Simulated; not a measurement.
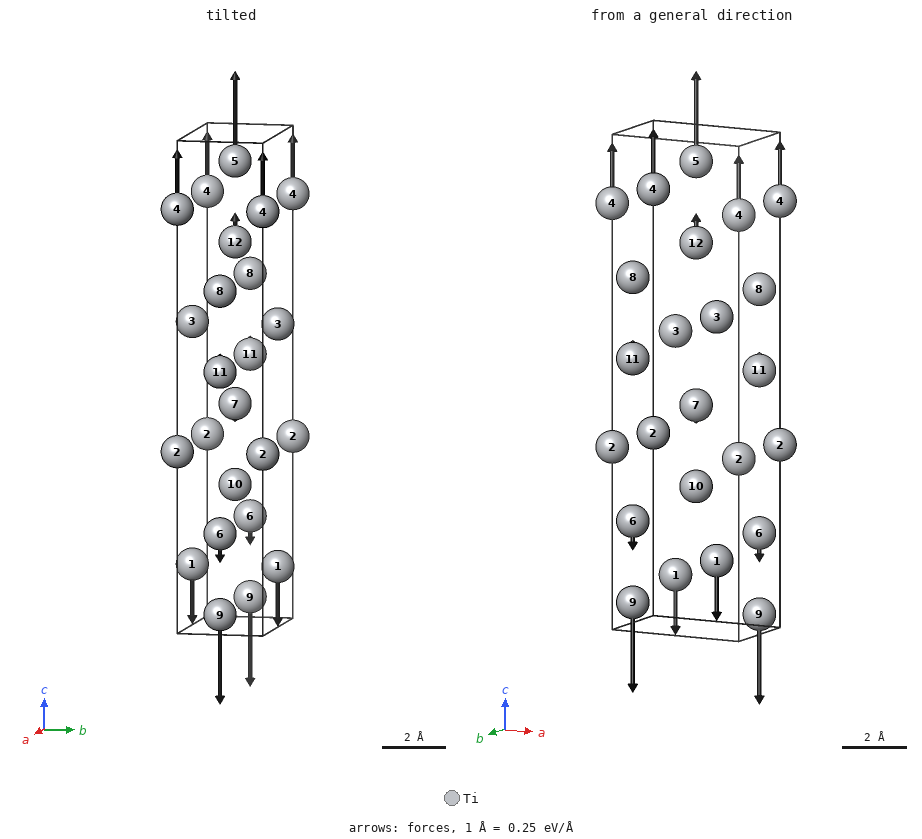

The image is a spheres-only drawing of a crystal, viewed slightly off an axis and from a general direction. One simulation cell is framed, with atoms on its boundary repeated. The arrows are the computed forces on the atoms.

System: Ti. Theory: DFT PBEsol, scalar-relativistic, plane waves, PAW. Numerical settings: E_cut = 420 eV, k-point mesh 10×17×3, Gaussian smearing of 0.15 eV, no spin polarisation.

Question: Judging by the arrows, is the geometry relaxed?

Answer: No. The atoms still feel forces of up to about 0.6 eV/Å, far above a usual threshold of 0.01 to 0.03 eV/Å.

Question: Identify the atom with the maximum force.

Answer: Ti5 and Ti9, about 0.6 eV/Å.

The structure was taken from a structure listed in the Materials Project. The cell was then strained or its atoms displaced on purpose. A calculation with the program used it as input.

Timing: the PBEsol single point behind this (12 atoms in its input) took 73 s of wall time on 2 threads of Arm Neoverse V1, with a peak memory of 1.4 GiB. The host was shared with other jobs. The program was a development build.
